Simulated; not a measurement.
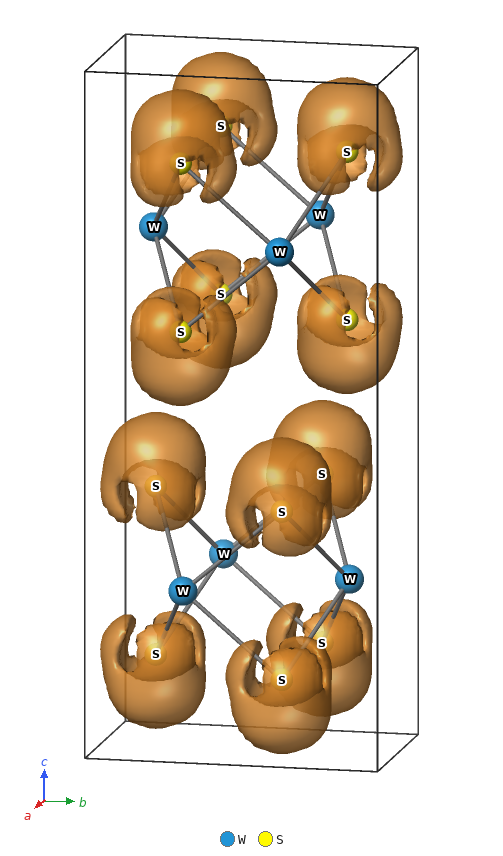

Figure. WS2. Isosurface of the electron localisation function at 0.8 (orange), seen slightly off an axis. Only the valence region is drawn (cores and ρ < 0.01 e/Å³ removed). Sticks mark near contacts.

Space group Cmcm; a structure from a database of computed crystals, not necessarily the ambient phase; changed on purpose from its base cell (uniaxial strain along a, b, c and atoms relaxed: +6.0 %); computed pressure about −4 GPa in this cell.

Computed with an electronic-structure code, DFT PBEsol, scalar-relativistic, plane waves, PAW.

In a PAW calculation such maps are meaningful between the atoms, not at the nuclei.

Where are the electrons localised?

At this value the surface marks out eight regions wrapped around S (the valence shell of each), counted in one cell of 12 atoms. Regions shared between cells count once. Profiles from the grid: W–S (2.38 Å): the ELF peaks at about 0.85 in the valence shell of S, 0.8 Å from its nucleus, and is about 0.50 at the midpoint. W–S (2.43 Å): the ELF peaks at about 0.85 in the valence shell of S, 0.8 Å from its nucleus, and is about 0.50 at the midpoint.

Does the calculation give a band gap?

It is gapped, with a Kohn–Sham gap of 0.89 eV at the computed k-points, an upper bound to the gap of this method.

The PBEsol cell relaxation behind this (6 atoms in its input) took 5.9 min of wall time on one thread of Intel Xeon at 2.5 GHz (Skylake/Cascade Lake), with a peak memory of 0.69 GiB. The command was `dft run input.yaml --threads 1 --pin off --max-ram 2560MiB --backend cpu --events-out ev --progress --plain --runs-dir out`. The host was shared, so the time is rough. The program was a development build.
